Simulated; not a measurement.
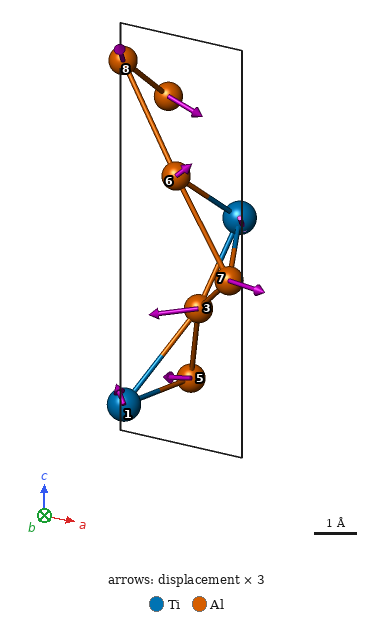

A relaxation of solid TiAl$_{3}$ (set up in P1). The starting structure is drawn; purple arrows show the displacements (the part carried along by the change of the cell is left out), 3 times their true length.

Style: ball-and-stick. Shown: the cell of the calculation, along the b axis.

Case: all atoms moved at random, sigma 0.25 Å for each component, cell strained at random, sigma 0.1; relaxed back.

Computed with DFT PBEsol, scalar-relativistic, plane waves, PAW.

The input:
```yaml
crystal:
  lattice:
    - [2.9949125084, 0.0644025215, -0.3199794945]
    - [0.1081576326, 4.638693887, 0.2731942414]
    - [-1.1259032006, 0.5723954136, 9.8193397468]
  atoms:
    - { symbol: Ti, position: [0.0287017827, 0.4809349224, 0.0645845418] }
    - { symbol: Ti, position: [-0.0189041489, 0.4276734925, 0.5881992745] }
    - { symbol: Al, position: [0.6419782847, 0.4937449661, 0.3418701754] }
    - { symbol: Al, position: [0.3942925265, 0.526689243, 0.8464824241] }
    - { symbol: Al, position: [0.5803316781, -0.0439747627, 0.167113009] }
    - { symbol: Al, position: [0.4579062856, 0.0109834975, 0.6550396673] }
    - { symbol: Al, position: [-0.1058383672, 0.0490273126, 0.4276410163] }
    - { symbol: Al, position: [0.0215319585, 0.0549213286, 0.9090688916] }
basis:
  ecutwfc: 420
kpoints:
  mp_grid: { grid: [12, 8, 4] }
hamiltonian:
  xc: pbesol
scf:
  occupations: { method: gaussian, width: 0.15 }
output:
  forces: true
  stress: true
  eigenvalues: true
relax:
  adjacent_minimum: "off"
  f_tol: 0.01
  max_steps: 80
  cell: { stress_tol: 0.1 }
```

Command:
```bash
dft run input.yaml --threads 2 --pin off --max-ram 5120MiB --backend cpu --events-out ev --progress --plain --runs-dir out
```

Q: What happened in the run?

A: Al3 moves most relative to the cell: 0.41 Å roughly along −a. By element the largest moves are Al 0.41 Å, Ti 0.35 Å. The drawn cell changes as follows: a 3.013 → 2.782 Å (−7.6 %), b 4.648 → 4.667 Å (+0.4 %), c 9.900 → 9.793 Å (−1.1 %), α 83.5° → 90.0°, β 102.5° → 90.0°, γ 87.8° → 90.0°; the volume changes by −5.2 %. Some distances before and after: Al5–Al7 3.690 → 2.845 Å, Al3–Al7 3.653 → 2.849 Å, Al3–Al7 (another image) 2.185 → 2.850 Å, Ti2–Al3 3.463 → 2.811 Å. New near contacts form, among them: Ti2–Al3 (3.46 → 2.81 Å), Ti2–Al4 (3.47 → 2.82 Å). The space group (tolerance 0.01 Å) goes from P1 (No. 1) to Pmm2 (No. 25). The energy falls by 462 meV per atom in 8 accepted moves (10 points after the start). The largest force component goes from 4.5 to 0.0011 eV/Å. Pressure: 6.51 GPa at the start and 0.01 GPa at the end. At 2 points the geometry stayed and the basis and grid were re-selected for the new cell (energy shift of 1.6 meV per atom at most each time). The run took 4.7 min on 2 threads of AMD EPYC 7R43 64-Core Processor (Zen 3), with other jobs on the host, peak memory 1 GiB.
